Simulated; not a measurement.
YScO$_{3}$

```
Y Sc O
1.0
     3.56529    0.00000    0.00000
    -1.78265    3.08764    0.00000
     0.00000    0.00000   12.27026
Y Sc O
2 2 6
Direct
  0.00000 0.00000 0.50000
  0.00000 0.00000 0.00000
  0.66667 0.33333 0.75000
  0.33333 0.66667 0.25000
  0.66667 0.33333 0.58249
  0.66667 0.33333 0.91751
  0.00000 0.00000 0.75000
  0.00000 0.00000 0.25000
  0.33333 0.66667 0.41751
  0.33333 0.66667 0.08249
```

Space group P6₃/mmc; a structure from a database of computed crystals, not necessarily the ambient phase; started from the database structure prototype, which need not be the ambient phase.

The calculation used DFT, HSE06, plane waves, PAW.

In a PAW calculation such maps are meaningful between the atoms, not at the nuclei.

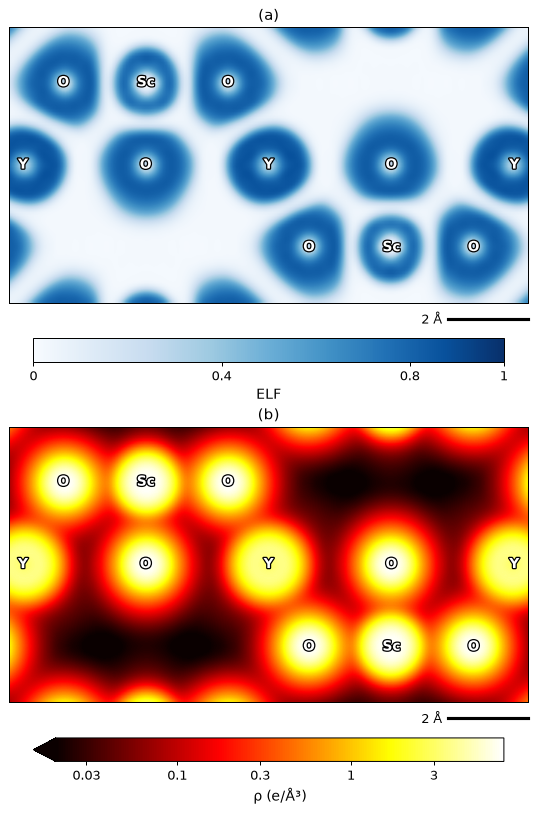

Figure 1. (a) electron localisation function; (b) valence electron density on the (110) plane of the conventional cell.

Question: What do the fields say about this system?

Answer:
- The plane passes through Y, Sc and O nuclei.
- Sc–O (2.06 Å): ρ at the midpoint is about 0.57 e/Å³; the ELF peaks at about 0.85 in the valence shell of O, 0.6 Å from its nucleus, and drops to about 0.15 between the two atoms; no localised pair shows between them.
- Y–O (2.29 Å): the density is about 0.42 e/Å³ at the midpoint; the ELF peaks at about 0.85 in the valence shell of O, 0.6 Å from its nucleus, and drops to about 0.15 between the two atoms (a largely ionic contact).
- Between the atoms the lowest density in this plane is 0.02 e/Å³.
- The features right at Y and Sc lie inside the PAW spheres, where the map follows smoothed inner orbitals and isn't to be read closely.

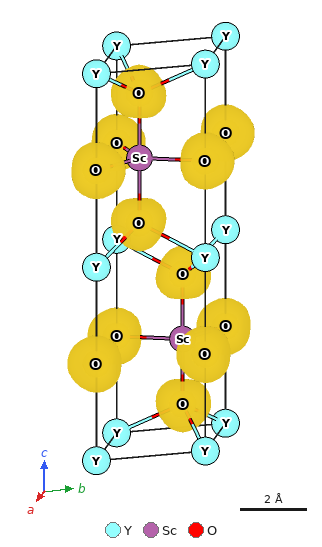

Figure 2. Isosurface of the ELF at 0.75 (yellow), seen slightly off an axis. Core shells and regions of very low density are left out. Sticks mark near contacts.

Question: Identify the bonds, lone pairs and shells in this picture.

Answer: At this value the surface marks out six regions wrapped around O (the valence shell of each), counted in one cell of 10 atoms. Any copies at cell faces, edges or corners count once.

Question: Does the calculation make it a metal, or give it a gap?

Answer: It is gapped, with a Kohn–Sham gap of 4.9 eV on the k-point mesh, an upper bound to the gap of this method.

Run time: the HSE06 single point behind this (10 atoms in its input) took 6.9 min of wall time on 4 threads of Intel Xeon at 2.5 GHz (Skylake/Cascade Lake), with a peak memory of 3 GiB. The command was `dft run input.yaml --threads 4 --pin off --max-ram 6451MiB --backend cpu --events-out ev --progress --plain --runs-dir out`. The host was shared with other jobs. The program was a development build.
